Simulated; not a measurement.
## Nudged elastic band of Al8As8HO

Al8As8HO (slab, 18 atoms in the cell), computed with DFT PBE-D3(BJ), scalar-relativistic, plane waves, PAW, PAW set soft_1, no spin polarisation.

The structure derives from a Materials Project entry. The run did not end well. One setting was made poor on purpose. The input holds or restrains some coordinates. It belongs to a series of runs on one base structure; here: an input spoilt on purpose. Figures and captions count atoms from 1; the log counts them from 0 in places.

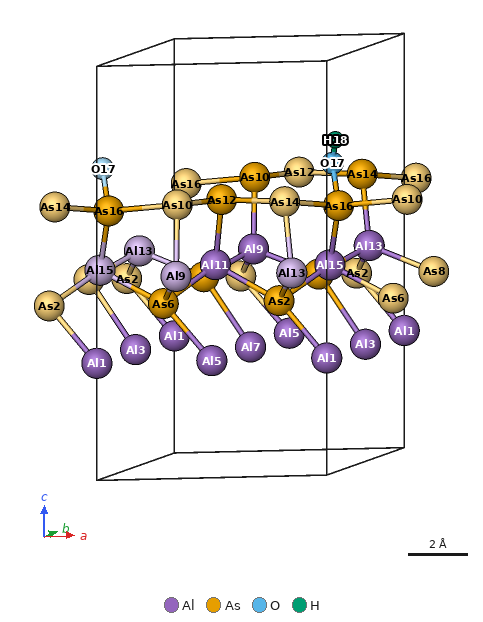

Fig. 1: The input geometry (ball-and-stick view of the cell of the calculation, with the vacuum cut short, seen slightly off an axis; neighbours outside the cell are drawn fainter; atoms are numbered from 1 in the order of the input). An atom can appear more than once, as a periodic image.

The input
```yaml
crystal:
  lattice:
    - [8.026796, 0.0, 0.0]
    - [4.013398, 6.951409, 0.0]
    - [0.0, 0.0, 17.73462]
  atoms:
    - { symbol: Al, position: [0.0, 0.0, 0.0563869] }
    - { symbol: As, position: [-0.2573177, 0.14832078, 0.16296031] }
    - { symbol: Al, position: [0.0, 0.5, 0.0563869] }
    - { symbol: As, position: [-0.25307969, 0.64773414, 0.18784378] }
    - { symbol: Al, position: [0.5, 0.0, 0.0563869] }
    - { symbol: As, position: [0.23923752, 0.14831603, 0.16249967] }
    - { symbol: Al, position: [0.5, 0.5, 0.0563869] }
    - { symbol: As, position: [0.25053185, 0.63800935, 0.18831025] }
    - { symbol: Al, position: [0.40301918, 0.82603571, 0.23115889] }
    - { symbol: As, position: [0.37488188, 0.92516327, 0.36575644] }
    - { symbol: Al, position: [0.41774009, 0.2901363, 0.22893757] }
    - { symbol: As, position: [0.48568247, 0.16888302, 0.36171001] }
    - { symbol: Al, position: [-0.09372819, 0.82683165, 0.23239531] }
    - { symbol: As, position: [-0.15876341, 0.92791548, 0.36684384] }
    - { symbol: Al, position: [-0.0890617, 0.30447065, 0.22256682] }
    - { symbol: As, position: [0.01002346, 0.12290814, 0.34688274] }
    - { symbol: O, position: [0.92173919, 0.30599944, 0.4205695] }
    - { symbol: H, position: [0.95581254, 0.24182837, 0.4693937] }
basis:
  ecutwfc: 420.0
kpoints:
  mp_grid: { grid: [3, 3, 1] }
hamiltonian:
  xc: pbe
  dispersion: d3bj
  pseudopotentials: { kind: paw, paw: { folder: soft_1 } }
scf:
  occupations: { method: fermi_dirac, width: 0.1 }
  lower_state_search: "off"
  max_iter: 2
neb:
  images: 7
  f_tol: 0.05
  initial_path: idpp
  max_iterations: 8
  constraints: [{ sites: [0, 2, 4, 6] }]
  final_atoms:
    - { symbol: Al, position: [-1.0e-08, 1.0e-08, 0.05638689] }
    - { symbol: As, position: [0.34483407, -0.17007394, 0.15639441] }
    - { symbol: Al, position: [-1.0e-08, 0.5, 0.05638689] }
    - { symbol: As, position: [0.34483406, 0.32523987, 0.15639441] }
    - { symbol: Al, position: [0.49999998, 1.0e-08, 0.05638689] }
    - { symbol: As, position: [0.8660766, -0.18303831, 0.18160593] }
    - { symbol: Al, position: [0.49999996, 0.50000002, 0.05638689] }
    - { symbol: As, position: [0.82204487, 0.33897756, 0.15140732] }
    - { symbol: Al, position: [1.03694403, 0.4486945, 0.2337697] }
    - { symbol: As, position: [1.12116873, 0.47582461, 0.37058131] }
    - { symbol: Al, position: [1.03694403, 0.01436145, 0.2337697] }
    - { symbol: As, position: [1.12116874, -0.09699337, 0.37058131] }
    - { symbol: Al, position: [0.50321472, 0.49839263, 0.21412085] }
    - { symbol: As, position: [0.35633603, 0.57183198, 0.34416608] }
    - { symbol: Al, position: [0.52101946, -0.01050974, 0.22274138] }
    - { symbol: As, position: [0.29617561, 0.10191219, 0.34144916] }
    - { symbol: O, position: [1.09000909, 0.20499544, 0.26891558] }
    - { symbol: H, position: [0.49045423, 0.50477288, 0.41246544] }
  order_check: false
```

Run as:
```bash
dft run input.yaml --threads 4 --pin off --max-ram 10240MiB --backend cpu --events-out ev --progress --plain --runs-dir out
```

Output
```
Warning: neb: disabling space-group detection — the band's intermediate images generally break the endpoint symmetry, so no spatial operation reduces the k-mesh or symmetrises the density, except that a semilocal band can use its path's symmetry ahead of convergence; time reversal is kept, so that k and −k are solved as one point where they differ and the mesh holds both, and exact exchange and, on two spinor components, a DFT+U term hold to it where the run has them: on two components no moment then forms, and a state that bears one, which a typed moment (crystal.atoms[].spin; refused beside efield: under a hybrid functional) reaches, can lie lower, under hf by electronvolts; crystal.symmetry.detect: false (a key that needs symmetry detection or time reversal refuses this as the deck is read) with time_reversal: false beside it drops time reversal too
Warning: between the path's two end points as given, atom 9 moves 5.224 Å, but a periodic copy of its final position lies 3.833 Å from its initial position (atoms with a nearer copy: 3). The path is placed between the positions as given. If the final geometry was wrapped back into the cell, it goes the long way round and its barrier is wrong: give each position of final_atoms that was wrapped, be it another atom's, in the copy that is meant, in a crystal or on a slab the one nearest to the atom's initial position, of atoms alone in their cell the one beside the others as in crystal.atoms, all in one place with crystal.atoms. If the atom really moves that far, or all atoms stand shifted by as much, ignore this warning
Engine: dft, aarch64-unknown-linux-gnu
Pseudopotentials: kind: paw
Pseudopotential: Al, paw, valence charge 3, recommended cutoff 420 eV (normal), [file]
Pseudopotential: As, paw, valence charge 15, recommended cutoff 420 eV (normal), [file]
Pseudopotential: O, paw, valence charge 6, recommended cutoff 420 eV (normal), [file]
Pseudopotential: H, paw, valence charge 1, recommended cutoff 420 eV (normal), [file]
Functional definition: PBE
  parameter kappa = 0.804
  parameter beta = 0.06672455060314922
  exchange = pbe_x(kappa = kappa, mu = beta*pi^2/3)
  correlation = pbe_c(beta = beta)
parallel-image band execution: 4 concurrent image workers
NEB image 0
Crystal: 18 atoms, lattice volume = 989.548 Å³
Basis set: ecut = 420 eV, 19421 PW (Γ), exchange–correlation on 108×108×240 points (8 copies of the dense FFT grid, shifted against one another)
Bands: 94, of which v1, the nominal top of the filled ones, is band 76 counted from 1 (75 counted from 0)
Symmetry: 1 space group operations
k-points: 5 of 9 (time reversal used)
Non-local potential: Al, projectors of the file, l = 0: 2, l = 1: 2, l = 2: 1
Non-local potential: As, projectors of the file, l = 0: 2, l = 1: 2, l = 2: 3, l = 3: 1
Non-local potential: O, projectors of the file, l = 0: 2, l = 1: 2, l = 2: 1
Non-local potential: H, projectors of the file, l = 0: 2, l = 1: 1
PAW form: soft (Blöchl's): semilocal exchange-correlation on the pseudo side does not see the compensation charge
PAW one-centre angular grid: Al, 110 points (default); XC on 64 Gauss nodes
PAW one-centre angular grid: As, 590 points (default); XC on 64 Gauss nodes
PAW one-centre angular grid: O, 110 points (default); XC on 64 Gauss nodes
PAW one-centre angular grid: H, 110 points (default); XC on 64 Gauss nodes
Initial density: superposition of atomic densities (neutral atoms: chi_scale 0, normalization atom)
Initial wavefunctions: pseudopotential atomic-orbital guess
Functional: x = pbe(κ = 0.804, μ = 0.2195149727645171), c = pbe(β = 0.06672455060314922)
SCF iter   1: F=—  HF=-43736.645609 eV  |F-HF|=—  |Δ(HF+E_count)|=         —  Δρ=3.08e-2  dr2=1.79e1  ethr=3.10e-3  ⟨swp⟩=1.0  Hψ=2460  notcnv=0
preconditioner: auto → LDOS  [insulator: Δε(μ)=0.352 eV  Ē_g=7.830 eV  σ=0.100 eV  W_gap=0.70  n_scr=148 (ndim 8)  ℏωp=9.8 eV  f_vac=0.486  D(μ)=1.87/eV (n_scr^D=2)  ε∞_Penn≈2.6  β→1.0]
SCF iter   2: F=—  HF=-43739.551795 eV  |F-HF|=—  |Δ(HF+E_count)|=    2.91e0  Δρ=5.43e-2  dr2=5.87e1  ethr=3.10e-3  ⟨swp⟩=1.0  Hψ=2414  notcnv=0  recentre
Error: did not converge after 2 iterations: dr2 = 5.87e1 (threshold 1.00e-7), under the density mixer `msr1`, which `scf.mixing.algorithm: auto` chose by the deck's other keys (type `scf.mixing.algorithm: msr1` to keep it); raise `scf.max_iter`, which need not help a stalled SCF, or adjust the mixing (`scf.mixing`) or, under a smearing, its width (`scf.occupations.width`, in either direction: another width is another result); this run sums exchange and correlation on more points than the dense box has (`basis.xc_grid`), where a deck that converges on the dense box may not converge: try another level (where the key is left out runs that use forces, runs that use the stress, dielectric runs by a finite field, finite-displacement phonons, runs of phonons.displacement_patterns under a GGA or a meta-GGA, phonons by method: dfpt, dielectric runs by the response, runs on support functions, runs on PAW files under a meta-GGA or a hybrid on one, runs at kind: all_electron or under a hybrid on a GGA, runs under a text's formulas of a gradient, and runs on PAW files that evaluate rPW86 or Becke's exchange or LYP's correlation can take a finer level, which can go by the root key accuracy; a number is taken as typed), or, where it is served, `1`, the dense box, on which forces and the stress change with where the atoms sit on the grid; a lower level also moves a field's Born charges, by the response (dielectric, § Limitations, in the input reference) or by a finite field; under a meta-GGA, try another mixer (`scf.mixing.algorithm: anderson` or `broyden`); mind that the stability of the state on which such a run converges can go unchecked at the default of `scf.lower_state_search`; see `basis.xc_grid`, Limitations — the other mixer that `auto` picks from is left to try (`scf.mixing.algorithm: broyden`); it can need more iterations, either can converge an SCF that the other leaves open, and the two can end on different states; the input reference at `scf.mixing.algorithm` says more, and from which start to try it
```

Outcome

| quantity | value |
| --- | --- |
| outcome | not converged |
| hardware | 4 threads of Arm Neoverse V2, 24 GiB of memory available, shared host |
| wall time | 8.5 s (CPU time 30 s) |
| peak memory | 1.9 GiB |

What went wrong

The run did not converge: “did not converge after 2 iterations: dr2 = 5.87e1 (threshold 1.00e-7), under the density mixer `msr1`, which `scf.mixing.algorithm: auto` chose by the deck's other keys (type `scf.mixing.algorithm: msr1` to keep it) …” Its last values aren't those of a finished run. A deliberately poor setting: bad input.
